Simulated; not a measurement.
CuI

The calculation's input:

```
crystal:
  lattice:
    - [0.0, 3.0730325583, 2.9501112559]
    - [3.0730325583, 0.0, 2.9501112559]
    - [3.0730325583, 3.0730325583, 0.0]
  atoms:
    - { symbol: Cu, position: [0.75, 0.75, 0.75] }
    - { symbol: I, position: [0.0, 0.0, 0.0] }
basis:
  ecutwfc: 500
kpoints:
  mp_grid: { grid: [8, 8, 8] }
hamiltonian:
  xc: r2scan
scf:
  occupations: { method: gaussian, width: 0.05 }
output:
  forces: true
  stress: true
  eigenvalues: true
  write_density: true
  write_potential: true
  elf: true
  volumetric_format: npy
```

Command:

```sh
dft run input.yaml --threads 1 --pin off --max-ram 2560MiB --backend cpu --events-out ev --progress --plain --runs-dir out
```

Below, planes, directions and counts refer to the conventional cell (a = 4.35 Å, b = 4.35 Å, c = 5.90 Å, α = 90.00°, β = 90.00°, γ = 90.00°).

Space group I-4m2; computed without spin polarisation.

Theory: DFT r2SCAN, scalar-relativistic, plane waves, PAW.

Question: Predict the valence pseudo-density and electron localisation function between the atoms.

Answer: Cu–I (2.63 Å): ρ is about 0.41 e/Å³ halfway, with its minimum of 0.36 e/Å³ about 1.1 Å from Cu; the ELF is about 0.55 at the midpoint.

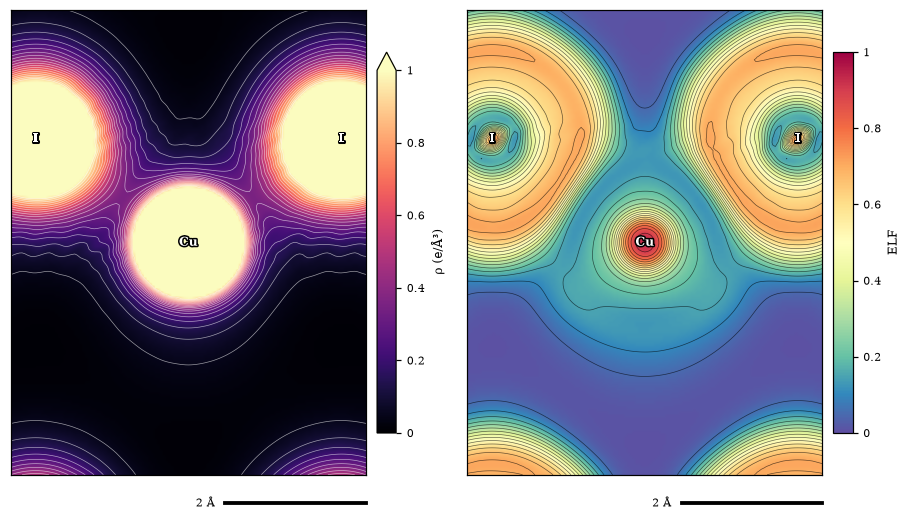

Computed valence pseudo-density and electron localisation function on the (100) plane of the conventional cell, in this order. 

In a PAW calculation such maps are meaningful between the atoms, not at the nuclei.

Timing: the r2SCAN single point behind this (2 atoms in its input) took 12 s of wall time on one thread of virtual AMD Turin (Zen 5), with a peak memory of 0.57 GiB. The host was shared with other jobs. The program was a development build.
